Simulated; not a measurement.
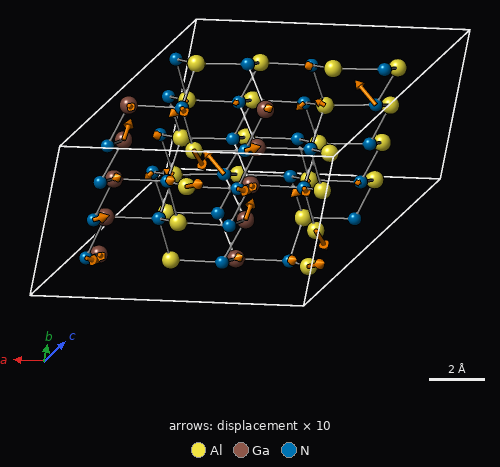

A relaxation of a defect cell of composition Al12Ga4N15 (cell charge −1). The starting structure is drawn; orange arrows show the displacements, 10 times their true length.

The picture is a ball-and-stick view of the conventional cell (2 times the calculation's cell), seen from a free direction. Lengths and directions refer to the drawn axes.

Case: N vacancy (site a), charge -1, atoms relaxed at the host's cell.

Method: DFT PBE, scalar-relativistic, plane waves, PAW. Set-up: plane-wave cutoff 420 eV; k-point mesh 2 × 2 × 2; occupations gaussian; smearing width 0.01 eV; mesh shifted by (0.5, 0.5, 0.5); no spin polarisation; atoms relaxed in a fixed cell; force threshold 0.025 eV/Å; at most 45 steps.

What happened in the run?

Answer. Over 5 geometry steps the energy falls by 0.426 eV per cell of the calculation. The largest force component goes from 1.2 to 0.024 eV/Å. The atom that moves furthest is an N atom (0.13 Å along [1 0 1]). Largest moves by element: N 0.13 Å, Al 0.12 Å, Ga 0.10 Å. The cell doesn't change. Some distances before and after: Al–N 1.933 → 1.993 Å, Ga–N 2.008 → 2.062 Å, Ga–N 2.000 → 2.046 Å, Al–N 1.922 → 1.968 Å. Among the angles between lasting bonds that change: Al–N–Ga 105.9° → 100.2°, Al–N–Al 105.4° → 99.7°, Al–N–Ga 103.9° → 98.5°.

Limits of the set-up: the periodic images lie only 7.5 Å apart, so the values are limited by the cell's size; the cell is charged, on a uniform background, and energies carry no finite-size correction.

The PBE relaxation behind this (31 atoms in its input) needed 34 s on 4 threads of Arm Neoverse V2, with a peak memory of 0.88 GiB. Launch command: `dft run input.yaml --threads 4 --pin off --max-ram 10240MiB --backend cpu --events-out ev --progress --plain --runs-dir out`. The machine was shared with other jobs. The program was a development build.
